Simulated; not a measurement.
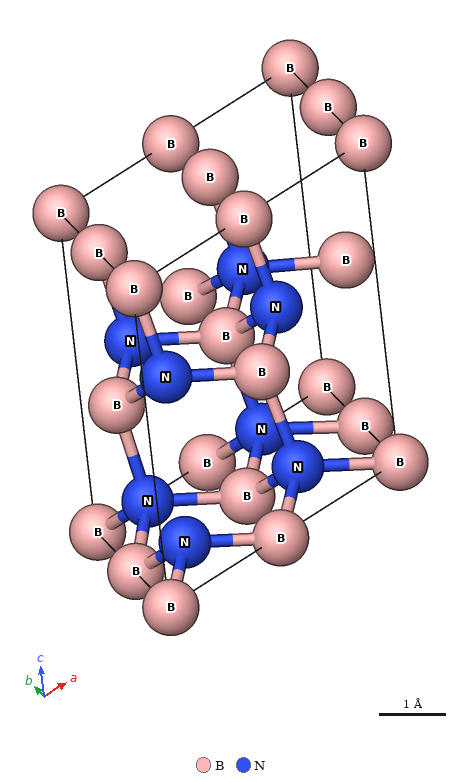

Figure 1. The structure as given in the input (ball-and-stick view of the cell of the calculation, seen slightly off an axis). Near neighbours in the crystal (not all of them lie inside the picture): B has 4 N at 1.50 to 1.61 Å; N has 3 B at 1.50 Å; N has 4 B at 1.55 to 1.61 Å.

## Nudged elastic band, with input and output: B₇N₈ (charge −3) (part 1 of 3)

- system: B₇N₈ (defect cell, 15 atoms in the cell, total charge −3)
- method: DFT PBEsol, scalar-relativistic, plane waves, PAW, no spin polarisation

The structure derives from a Materials Project entry. The run did not end well. It belongs to a series of runs on one base structure; here: band between the two ends.

### Input
```yaml
crystal:
  lattice:
    - [0.0, 3.605709016, -3.605709016]
    - [3.605709016, 3.605709016, 0.0]
    - [3.605709016, 0.0, -3.605709016]
  atoms:
    - { symbol: B, position: [0.0105093303, 0.4894906697, 0.5105093303] }
    - { symbol: B, position: [0.4894906697, 0.0105093303, 0.5105093303] }
    - { symbol: B, position: [0.4894906697, 0.4894906697, 0.5105093303] }
    - { symbol: B, position: [0.0105093303, 0.0105093303, 0.9894906697] }
    - { symbol: B, position: [0.0105093303, 0.4894906697, 0.9894906697] }
    - { symbol: B, position: [0.4894906697, 0.0105093303, 0.9894906697] }
    - { symbol: B, position: [0.5, 0.5, 1.0] }
    - { symbol: "N", position: [0.129499901, 0.129499901, 0.111500297] }
    - { symbol: "N", position: [0.1275389875, 0.6241536708, 0.1241536708] }
    - { symbol: "N", position: [0.6241536708, 0.1275389875, 0.1241536708] }
    - { symbol: "N", position: [0.6241536708, 0.6241536708, 0.1241536708] }
    - { symbol: "N", position: [0.129499901, 0.129499901, 0.629499901] }
    - { symbol: "N", position: [0.129499901, 0.611500297, 0.629499901] }
    - { symbol: "N", position: [0.611500297, 0.129499901, 0.629499901] }
    - { symbol: "N", position: [0.6241536708, 0.6241536708, 0.6275389875] }
total_charge: -3
basis:
  ecutwfc: 420
kpoints:
  mp_grid: { grid: [4, 4, 4] }
hamiltonian:
  xc: pbesol
scf:
  occupations: { method: gaussian, width: 0.05 }
output:
  forces: true
neb:
  images: 3
  f_tol: 0.05
  max_iterations: 5
  order_check: false
  final_atoms:
    - { symbol: B, position: [0.010509332, -0.010509332, 0.510509332] }
    - { symbol: B, position: [0.489490668, -0.010509332, 0.510509332] }
    - { symbol: B, position: [0.489490668, 0.510509332, 0.510509332] }
    - { symbol: B, position: [0.010509332, -0.010509332, 0.989490668] }
    - { symbol: B, position: [0.010509332, 0.510509332, 0.989490668] }
    - { symbol: B, position: [0.5, 0.0, 1.0] }
    - { symbol: B, position: [0.489490668, 0.510509332, 0.989490668] }
    - { symbol: "N", position: [0.1275389748, 0.1241536751, 0.1241536751] }
    - { symbol: "N", position: [0.1294999012, 0.6294999012, 0.1115002963] }
    - { symbol: "N", position: [0.6241536751, 0.1241536751, 0.1241536751] }
    - { symbol: "N", position: [0.6241536751, 0.6275389748, 0.1241536751] }
    - { symbol: "N", position: [0.1294999012, 0.1115002963, 0.6294999012] }
    - { symbol: "N", position: [0.1294999012, 0.6294999012, 0.6294999012] }
    - { symbol: "N", position: [0.6241536751, 0.1241536751, 0.6275389748] }
    - { symbol: "N", position: [0.6115002963, 0.6294999012, 0.6294999012] }
  climbing: false
```

Machine: 4 threads of Arm Neoverse V1, 24 GiB of memory available, shared host.

Command:
```bash
dft run input.yaml --threads 4 --pin off --max-ram 9216MiB --backend cpu --events-out ev --progress --plain --runs-dir out
```

### Log
```
Warning: neb: disabling space-group detection — the band's intermediate images generally break the endpoint symmetry, so no spatial operation reduces the k-mesh or symmetrises the density, except that a semilocal band can use its path's symmetry ahead of convergence; time reversal is kept, so that k and −k are solved as one point where they differ and the mesh holds both, and exact exchange and, on two spinor components, a DFT+U term hold to it where the run has them: on two components no moment then forms, and a state that bears one, which a typed moment (crystal.atoms[].spin; refused beside efield: under a hybrid functional) reaches, can lie lower, under hf by electronvolts; crystal.symmetry.detect: false (a key that needs symmetry detection or time reversal refuses this as the deck is read) with time_reversal: false beside it drops time reversal too
Engine: dft, aarch64-unknown-linux-gnu
Pseudopotentials: kind: paw
Pseudopotential: B, paw, valence charge 3, recommended cutoff 420 eV (normal), B.paw
Pseudopotential: N, paw, valence charge 5, recommended cutoff 420 eV (normal), N.paw
Functional definition: PBEsol
  exchange = pbesol_x
  correlation = pbesol_c
parallel-image band execution: 3 concurrent image workers
NEB image 0
Crystal: 15 atoms, lattice volume = 93.757 Å³
Basis set: ecut = 420 eV, 1837 PW (Γ), exchange–correlation on 72×72×72 points (8 copies of the dense FFT grid, shifted against one another)
Bands: 47, of which v1, the nominal top of the filled ones, is band 32 counted from 1 (31 counted from 0)
Symmetry: 1 space group operations
k-points: 36 of 64 (time reversal used)
Non-local potential: B, projectors of the file, l = 0: 2, l = 1: 2, l = 2: 1
Non-local potential: N, projectors of the file, l = 0: 2, l = 1: 2, l = 2: 1
PAW form: soft (Blöchl's): semilocal exchange-correlation on the pseudo side does not see the compensation charge
PAW frozen core: B, regenerated for the run's functional, and the local potential with it (the file was generated under x = pbe(κ = 0.804, μ = 0.2195149727645171), c = pbe(β = 0.06672455060314922))
PAW frozen core: N, regenerated for the run's functional, and the local potential with it (the file was generated under x = pbe(κ = 0.804, μ = 0.2195149727645171), c = pbe(β = 0.06672455060314922))
PAW one-centre angular grid: B, 110 points (default); XC on 64 Gauss nodes
PAW one-centre angular grid: N, 110 points (default); XC on 64 Gauss nodes
Initial density: superposition of atomic densities (neutral atoms scaled as one to the charged cell's electrons: chi_scale 0, normalization atom), corrected by the library's trained network
Initial wavefunctions: pseudopotential atomic-orbital guess
Functional: x = pbesol(κ = 0.804, μ = 0.12345679012345678), c = pbesol(β = 0.046)
SCF iter   1: F=—  HF=-4078.245035 eV  |F-HF|=—  |Δ(HF+E_count)|=         —  Δρ=8.02e-2  dr2=6.20e0  ethr=1.77e-3  ⟨swp⟩=6.6  Hψ=8100  notcnv=0  defer=81
preconditioner: auto → Resta (q_TF=auto, 2.560 Å⁻¹)  ε∞=4.1  [insulator: Δε(μ)=3.350 eV  Ē_g=17.319 eV  σ=0.050 eV  W_gap=1.00  n_scr=26 (ndim 8)  ℏωp=30.7 eV  f_vac=0.000  D(μ)=0.00/eV (n_scr^D=0)  ε∞_Penn≈4.1]
SCF iter   2: F=—  HF=-4076.443675 eV  |F-HF|=—  |Δ(HF+E_count)|=    1.80e0  Δρ=3.29e-2  dr2=1.00e0  ethr=1.77e-3  ⟨swp⟩=3.0  Hψ=3423  notcnv=0  defer=345
SCF iter   3: F=—  HF=-4076.067463 eV  |F-HF|=—  |Δ(HF+E_count)|=   3.76e-1  Δρ=1.15e-2  dr2=1.74e-1  ethr=1.56e-3  ⟨swp⟩=2.5  Hψ=2634  notcnv=0  defer=339
SCF iter   4: F=—  HF=-4075.987037 eV  |F-HF|=—  |Δ(HF+E_count)|=   8.04e-2  Δρ=2.41e-3  dr2=4.47e-3  ethr=2.73e-4  ⟨swp⟩=3.0  Hψ=2651  notcnv=0  defer=339
SCF iter   5: F=—  HF=-4075.986413 eV  |F-HF|=—  |Δ(HF+E_count)|=   6.23e-4  Δρ=5.03e-4  dr2=1.78e-4  ethr=6.99e-6  ⟨swp⟩=2.9  Hψ=3078  notcnv=0  defer=339
SCF iter   6: F=—  HF=-4075.986409 eV  |F-HF|=—  |Δ(HF+E_count)|=   3.91e-6  Δρ=1.86e-4  dr2=2.20e-5  ethr=2.78e-7  ⟨swp⟩=2.0  Hψ=2474  notcnv=0  defer=339
SCF iter   7: F=—  HF=-4075.986411 eV  |F-HF|=—  |Δ(HF+E_count)|=   1.15e-6  Δρ=3.41e-5  dr2=5.53e-7  ethr=3.44e-8  ⟨swp⟩=2.0  Hψ=2375  notcnv=0  defer=339
SCF iter   8: F=-4075.986411 eV  HF=-4075.986411 eV  |F-HF|=4.21e-9  |Δ(HF+E_count)|=   4.60e-7  Δρ=3.51e-6  dr2=7.25e-9  ethr=1.56e-10  ⟨swp⟩=4.4  Hψ=5371  notcnv=0
SCF 1 converged in 8 iterations: F = -4075.986411 eV  dr2 = 7.25e-9
  greatest PAW one-centre occupation: 0.795 electrons in one spin orbital (limit 2), on the N atom at site 13 (counted from 0), in its partial waves of l = 0
NSCF: frozen V_eff on 36 k-points
NEB image 4
SCF iter   1: F=—  HF=-4078.244906 eV  |F-HF|=—  |Δ(HF+E_count)|=         —  Δρ=8.02e-2  dr2=6.20e0  ethr=1.77e-3  ⟨swp⟩=6.7  Hψ=8101  notcnv=0  defer=82
SCF iter   2: F=—  HF=-4076.443682 eV  |F-HF|=—  |Δ(HF+E_count)|=    1.80e0  Δρ=3.29e-2  dr2=1.00e0  ethr=1.77e-3  ⟨swp⟩=3.0  Hψ=3423  notcnv=0  defer=345
SCF iter   3: F=—  HF=-4076.067455 eV  |F-HF|=—  |Δ(HF+E_count)|=   3.76e-1  Δρ=1.15e-2  dr2=1.75e-1  ethr=1.56e-3  ⟨swp⟩=2.5  Hψ=2688  notcnv=0  defer=339
SCF iter   4: F=—  HF=-4075.987022 eV  |F-HF|=—  |Δ(HF+E_count)|=   8.04e-2  Δρ=2.40e-3  dr2=4.43e-3  ethr=2.73e-4  ⟨swp⟩=3.0  Hψ=2650  notcnv=0  defer=339
SCF iter   5: F=—  HF=-4075.986409 eV  |F-HF|=—  |Δ(HF+E_count)|=   6.13e-4  Δρ=4.81e-4  dr2=1.61e-4  ethr=6.93e-6  ⟨swp⟩=2.9  Hψ=3064  notcnv=0  defer=339
SCF iter   6: F=—  HF=-4075.986412 eV  |F-HF|=—  |Δ(HF+E_count)|=   2.76e-6  Δρ=1.81e-4  dr2=2.11e-5  ethr=2.52e-7  ⟨swp⟩=2.0  Hψ=2474  notcnv=0  defer=339
SCF iter   7: F=—  HF=-4075.986411 eV  |F-HF|=—  |Δ(HF+E_count)|=   1.42e-6  Δρ=3.36e-5  dr2=5.41e-7  ethr=3.29e-8  ⟨swp⟩=2.0  Hψ=2378  notcnv=0  defer=339
SCF iter   8: F=-4075.986411 eV  HF=-4075.986411 eV  |F-HF|=3.89e-9  |Δ(HF+E_count)|=   4.32e-7  Δρ=3.43e-6  dr2=6.86e-9  ethr=1.56e-10  ⟨swp⟩=4.4  Hψ=5371  notcnv=0
SCF 2 converged in 8 iterations: F = -4075.986411 eV  dr2 = 6.86e-9
  greatest PAW one-centre occupation: 0.795 electrons in one spin orbital (limit 2), on the N atom at site 8 (counted from 0), in its partial waves of l = 0
NSCF: frozen V_eff on 36 k-points
NEB end point (image 0): max|allowed force component| = 6.167e-3 eV/Å (the criterion of neb.relax_end_points is 1.000e-2)
NEB end point (image 4): max|allowed force component| = 6.164e-3 eV/Å (the criterion of neb.relax_end_points is 1.000e-2)
NEB image 1
SCF iter   1: F=—  HF=-4071.186219 eV  |F-HF|=—  |Δ(HF+E_count)|=         —  Δρ=8.28e-2  dr2=7.54e0  ethr=1.77e-3  ⟨swp⟩=6.2  Hψ=7930  notcnv=0  defer=141
preconditioner: auto → Resta (q_TF=auto, 2.560 Å⁻¹)  ε∞=4.3  [insulator: Δε(μ)=2.067 eV  Ē_g=16.943 eV  σ=0.050 eV  W_gap=1.00  n_scr=26 (ndim 8)  ℏωp=30.7 eV  f_vac=0.000  D(μ)=0.00/eV (n_scr^D=0)  ε∞_Penn≈4.3]
SCF iter   2: F=—  HF=-4069.025331 eV  |F-HF|=—  |Δ(HF+E_count)|=    2.16e0  Δρ=3.22e-2  dr2=1.05e0  ethr=1.77e-3  ⟨swp⟩=3.0  Hψ=3526  notcnv=0  defer=314
SCF iter   3: F=—  HF=-4068.653250 eV  |F-HF|=—  |Δ(HF+E_count)|=   3.72e-1  Δρ=1.27e-2  dr2=2.15e-1  ethr=1.64e-3  ⟨swp⟩=2.8  Hψ=2952  notcnv=0  defer=318
SCF iter   4: F=—  HF=-4068.558929 eV  |F-HF|=—  |Δ(HF+E_count)|=   9.43e-2  Δρ=2.91e-3  dr2=5.47e-3  ethr=3.36e-4  ⟨swp⟩=2.8  Hψ=2652  notcnv=0  defer=318
SCF iter   5: F=—  HF=-4068.558722 eV  |F-HF|=—  |Δ(HF+E_count)|=   2.07e-4  Δρ=1.45e-3  dr2=1.84e-3  ethr=8.54e-6  ⟨swp⟩=2.0  Hψ=3015  notcnv=0  defer=317
SCF iter   6: F=—  HF=-4068.558282 eV  |F-HF|=—  |Δ(HF+E_count)|=   4.40e-4  Δρ=2.13e-4  dr2=3.00e-5  ethr=2.88e-6  ⟨swp⟩=2.0  Hψ=2266  notcnv=0  defer=317
SCF iter   7: F=—  HF=-4068.558297 eV  |F-HF|=—  |Δ(HF+E_count)|=   1.55e-5  Δρ=7.13e-5  dr2=3.31e-6  ethr=4.68e-8  ⟨swp⟩=2.0  Hψ=2447  notcnv=0  defer=317
SCF iter   8: F=—  HF=-4068.558297 eV  |F-HF|=—  |Δ(HF+E_count)|=  7.94e-10  Δρ=1.91e-5  dr2=2.71e-7  ethr=5.17e-9  ⟨swp⟩=2.0  Hψ=2513  notcnv=0  defer=317
SCF iter   9: F=-4068.558297 eV  HF=-4068.558297 eV  |F-HF|=4.19e-9  |Δ(HF+E_count)|=   6.17e-8  Δρ=4.34e-6  dr2=1.42e-8  ethr=1.56e-10  ⟨swp⟩=4.7  Hψ=5084  notcnv=0
SCF 3 converged in 9 iterations: F = -4068.558297 eV  dr2 = 1.42e-8
  greatest PAW one-centre occupation: 0.842 electrons in one spin orbital (limit 2), on the N atom at site 11 (counted from 0), in its partial waves of l = 0
NEB image 2
SCF iter   1: F=—  HF=-4056.459028 eV  |F-HF|=—  |Δ(HF+E_count)|=         —  Δρ=8.85e-2  dr2=9.05e0  ethr=1.77e-3  ⟨swp⟩=6.2  Hψ=7697  notcnv=0  defer=153
preconditioner: auto → Resta (q_TF=auto, 2.560 Å⁻¹)  ε∞=4.3  [insulator: Δε(μ)=1.521 eV  Ē_g=16.805 eV  σ=0.050 eV  W_gap=1.00  n_scr=26 (ndim 8)  ℏωp=30.7 eV  f_vac=0.000  D(μ)=0.00/eV (n_scr^D=0)  ε∞_Penn≈4.3]
SCF iter   2: F=—  HF=-4053.840279 eV  |F-HF|=—  |Δ(HF+E_count)|=    2.62e0  Δρ=3.44e-2  dr2=1.29e0  ethr=1.77e-3  ⟨swp⟩=3.0  Hψ=3581  notcnv=0  defer=328
SCF iter   3: F=—  HF=-4053.399870 eV  |F-HF|=—  |Δ(HF+E_count)|=   4.40e-1  Δρ=1.34e-2  dr2=2.18e-1  ethr=1.77e-3  ⟨swp⟩=3.1  Hψ=3181  notcnv=0  defer=325
SCF iter   4: F=—  HF=-4053.308240 eV  |F-HF|=—  |Δ(HF+E_count)|=   9.16e-2  Δρ=2.64e-3  dr2=6.16e-3  ethr=3.40e-4  ⟨swp⟩=2.6  Hψ=2755  notcnv=0  defer=331
SCF iter   5: F=—  HF=-4053.307416 eV  |F-HF|=—  |Δ(HF+E_count)|=   8.24e-4  Δρ=1.24e-3  dr2=1.21e-3  ethr=9.62e-6  ⟨swp⟩=2.0  Hψ=2910  notcnv=0  defer=331
SCF iter   6: F=—  HF=-4053.307284 eV  |F-HF|=—  |Δ(HF+E_count)|=   1.33e-4  Δρ=5.48e-4  dr2=3.41e-4  ethr=1.89e-6  ⟨swp⟩=2.0  Hψ=2302  notcnv=0  defer=331
SCF iter   7: F=—  HF=-4053.307227 eV  |F-HF|=—  |Δ(HF+E_count)|=   5.62e-5  Δρ=1.11e-4  dr2=7.15e-6  ethr=5.33e-7  ⟨swp⟩=2.0  Hψ=2259  notcnv=0  defer=331
SCF iter   8: F=—  HF=-4053.307237 eV  |F-HF|=—  |Δ(HF+E_count)|=   9.81e-6  Δρ=3.37e-5  dr2=8.27e-7  ethr=1.12e-8  ⟨swp⟩=2.0  Hψ=2262  notcnv=0  defer=331
SCF iter   9: F=-4053.307237 eV  HF=-4053.307237 eV  |F-HF|=3.81e-9  |Δ(HF+E_count)|=   8.40e-8  Δρ=7.32e-6  dr2=3.64e-8  ethr=1.56e-10  ⟨swp⟩=4.9  Hψ=5339  notcnv=0
SCF 4 converged in 9 iterations: F = -4053.307237 eV  dr2 = 3.64e-8
  greatest PAW one-centre occupation: 0.852 electrons in one spin orbital (limit 2), on the N atom at site 11 (counted from 0), in its partial waves of l = 0
NEB image 3
SCF iter   1: F=—  HF=-4071.186201 eV  |F-HF|=—  |Δ(HF+E_count)|=         —  Δρ=8.28e-2  dr2=7.54e0  ethr=1.77e-3  ⟨swp⟩=6.1  Hψ=7905  notcnv=0  defer=148
SCF iter   2: F=—  HF=-4069.025364 eV  |F-HF|=—  |Δ(HF+E_count)|=    2.16e0  Δρ=3.22e-2  dr2=1.05e0  ethr=1.77e-3  ⟨swp⟩=3.0  Hψ=3527  notcnv=0  defer=314
SCF iter   3: F=—  HF=-4068.653230 eV  |F-HF|=—  |Δ(HF+E_count)|=   3.72e-1  Δρ=1.27e-2  dr2=2.15e-1  ethr=1.64e-3  ⟨swp⟩=2.8  Hψ=2952  notcnv=0  defer=318
SCF iter   4: F=—  HF=-4068.558925 eV  |F-HF|=—  |Δ(HF+E_count)|=   9.43e-2  Δρ=2.91e-3  dr2=5.45e-3  ethr=3.36e-4  ⟨swp⟩=2.9  Hψ=2660  notcnv=0  defer=318
SCF iter   5: F=—  HF=-4068.558721 eV  |F-HF|=—  |Δ(HF+E_count)|=   2.04e-4  Δρ=1.45e-3  dr2=1.84e-3  ethr=8.52e-6  ⟨swp⟩=2.0  Hψ=3018  notcnv=0  defer=317
SCF iter   6: F=—  HF=-4068.558282 eV  |F-HF|=—  |Δ(HF+E_count)|=   4.39e-4  Δρ=2.12e-4  dr2=3.00e-5  ethr=2.87e-6  ⟨swp⟩=2.0  Hψ=2266  notcnv=0  defer=317
SCF iter   7: F=—  HF=-4068.558297 eV  |F-HF|=—  |Δ(HF+E_count)|=   1.50e-5  Δρ=7.12e-5  dr2=3.30e-6  ethr=4.68e-8  ⟨swp⟩=2.0  Hψ=2440  notcnv=0  defer=317
SCF iter   8: F=—  HF=-4068.558297 eV  |F-HF|=—  |Δ(HF+E_count)|=   3.31e-9  Δρ=1.91e-5  dr2=2.71e-7  ethr=5.16e-9  ⟨swp⟩=2.0  Hψ=2513  notcnv=0  defer=317
SCF iter   9: F=-4068.558297 eV  HF=-4068.558297 eV  |F-HF|=4.17e-9  |Δ(HF+E_count)|=   6.16e-8  Δρ=4.33e-6  dr2=1.41e-8  ethr=1.56e-10  ⟨swp⟩=4.7  Hψ=5092  notcnv=0
SCF 5 converged in 9 iterations: F = -4068.558297 eV  dr2 = 1.41e-8
NEB iter   1: max|band force component| = 1.113e2 eV/Å  barrier→ = 22.6792 eV  barrier← = 22.6792 eV  Δτ_max = 0.1921 Å  (43 SCF iters)
NEB image 1
Initial density: handed on by an earlier stage of this run
Initial wavefunctions: those handed on with the density
iter 1 solved again at ethr=1.56e-3 eV; its pass at ethr=3.10e-3 eV (dr2=9.95e-1 eV) is discarded
SCF iter   1: F=—  HF=-4073.448837 eV  |F-HF|=—  |Δ(HF+E_count)|=         —  Δρ=4.34e-2  dr2=1.00e0  ethr=1.56e-3  ⟨swp⟩=3.0  Hψ=8678  notcnv=0
preconditioner: auto → Resta (q_TF=auto, 2.560 Å⁻¹)  ε∞=4.3  [insulator: Δε(μ)=0.664 eV  Ē_g=16.774 eV  σ=0.050 eV  W_gap=1.00  n_scr=26 (ndim 8)  ℏωp=30.7 eV  f_vac=0.000  D(μ)=0.00/eV (n_scr^D=0)  ε∞_Penn≈4.3]
SCF iter   2: F=—  HF=-4073.180829 eV  |F-HF|=—  |Δ(HF+E_count)|=   2.68e-1  Δρ=2.14e-2  dr2=2.16e-1  ethr=1.56e-3  ⟨swp⟩=2.5  Hψ=2949  notcnv=0
SCF iter   3: F=—  HF=-4073.112642 eV  |F-HF|=—  |Δ(HF+E_count)|=   6.82e-2  Δρ=3.01e-3  dr2=5.79e-3  ethr=3.37e-4  ⟨swp⟩=2.9  Hψ=3333  notcnv=0  defer=28
SCF iter   4: F=—  HF=-4073.111454 eV  |F-HF|=—  |Δ(HF+E_count)|=   1.19e-3  Δρ=9.05e-4  dr2=7.18e-4  ethr=9.05e-6  ⟨swp⟩=2.0  Hψ=2695  notcnv=0  defer=28
SCF iter   5: F=—  HF=-4073.111335 eV  |F-HF|=—  |Δ(HF+E_count)|=   1.19e-4  Δρ=2.56e-4  dr2=5.34e-5  ethr=1.12e-6  ⟨swp⟩=2.2  Hψ=2459  notcnv=0  defer=28
SCF iter   6: F=—  HF=-4073.111339 eV  |F-HF|=—  |Δ(HF+E_count)|=   3.76e-6  Δρ=7.91e-5  dr2=5.29e-6  ethr=8.34e-8  ⟨swp⟩=2.0  Hψ=2480  notcnv=0  defer=28
SCF iter   7: F=—  HF=-4073.111338 eV  |F-HF|=—  |Δ(HF+E_count)|=   1.14e-6  Δρ=2.28e-5  dr2=3.17e-7  ethr=8.27e-9  ⟨swp⟩=2.0  Hψ=2479  notcnv=0  defer=28
SCF iter   8: F=-4073.111337 eV  HF=-4073.111337 eV  |F-HF|=6.83e-9  |Δ(HF+E_count)|=   1.80e-8  Δρ=4.98e-6  dr2=1.62e-8  ethr=1.56e-10  ⟨swp⟩=4.4  Hψ=5211  notcnv=0
SCF 6 converged in 8 iterations: F = -4073.111337 eV  dr2 = 1.62e-8
  greatest PAW one-centre occupation: 0.809 electrons in one spin orbital (limit 2), on the N atom at site 11 (counted from 0), in its partial waves of l = 0
NEB image 2
SCF iter   1: F=—  HF=-4071.931778 eV  |F-HF|=—  |Δ(HF+E_count)|=         —  Δρ=8.10e-2  dr2=3.60e0  ethr=3.10e-3  ⟨swp⟩=6.0  Hψ=6664  notcnv=0  defer=87
preconditioner: auto → Resta (q_TF=auto, 2.560 Å⁻¹)  ε∞=4.4  [insulator: Δε(μ)=0.106 eV  Ē_g=16.523 eV  σ=0.050 eV  W_gap=0.87  n_scr=26 (ndim 8)  ℏωp=30.7 eV  f_vac=0.000  D(μ)=0.23/eV (n_scr^D=0)  ε∞_Penn≈4.4]
SCF iter   2: F=—  HF=-4070.867140 eV  |F-HF|=—  |Δ(HF+E_count)|=    1.06e0  Δρ=3.66e-2  dr2=5.88e-1  ethr=3.10e-3  ⟨swp⟩=2.6  Hψ=3132  notcnv=0  defer=331
SCF iter   3: F=—  HF=-4070.666414 eV  |F-HF|=—  |Δ(HF+E_count)|=   2.01e-1  Δρ=6.72e-3  dr2=2.45e-2  ethr=9.19e-4  ⟨swp⟩=2.1  Hψ=2645  notcnv=0  defer=339
SCF iter   4: F=—  HF=-4070.659803 eV  |F-HF|=—  |Δ(HF+E_count)|=   6.61e-3  Δρ=1.53e-3  dr2=1.57e-3  ethr=3.82e-5  ⟨swp⟩=2.0  Hψ=2590  notcnv=0  defer=339
SCF iter   5: F=—  HF=-4070.659613 eV  |F-HF|=—  |Δ(HF+E_count)|=   1.90e-4  Δρ=4.26e-4  dr2=1.54e-4  ethr=2.45e-6  ⟨swp⟩=3.0  Hψ=2487  notcnv=0  defer=339
SCF iter   6: F=—  HF=-4070.659606 eV  |F-HF|=—  |Δ(HF+E_count)|=   7.13e-6  Δρ=1.83e-4  dr2=2.74e-5  ethr=2.40e-7  ⟨swp⟩=2.0  Hψ=2301  notcnv=0  defer=339
SCF iter   7: F=—  HF=-4070.659600 eV  |F-HF|=—  |Δ(HF+E_count)|=   6.30e-6  Δρ=3.67e-5  dr2=7.98e-7  ethr=4.28e-8  ⟨swp⟩=2.0  Hψ=2618  notcnv=0  defer=339
SCF iter   8: F=-4070.659600 eV  HF=-4070.659600 eV  |F-HF|=4.30e-8  |Δ(HF+E_count)|=   1.77e-8  Δρ=8.62e-6  dr2=6.18e-8  ethr=1.56e-10  ⟨swp⟩=4.6  Hψ=5325  notcnv=0
SCF 7 converged in 8 iterations: F = -4070.659600 eV  dr2 = 6.18e-8
  greatest PAW one-centre occupation: 0.818 electrons in one spin orbital (limit 2), on the N atom at site 11 (counted from 0), in its partial waves of l = 0
NEB image 3
iter 1 solved again at ethr=1.56e-3 eV; its pass at ethr=3.10e-3 eV (dr2=9.95e-1 eV) is discarded
```

Cost: the PBEsol path search behind this (15 atoms in its input) lasted 85 s of wall time on 4 threads of Arm Neoverse V1. The machine was shared with other jobs. The program was a development build.
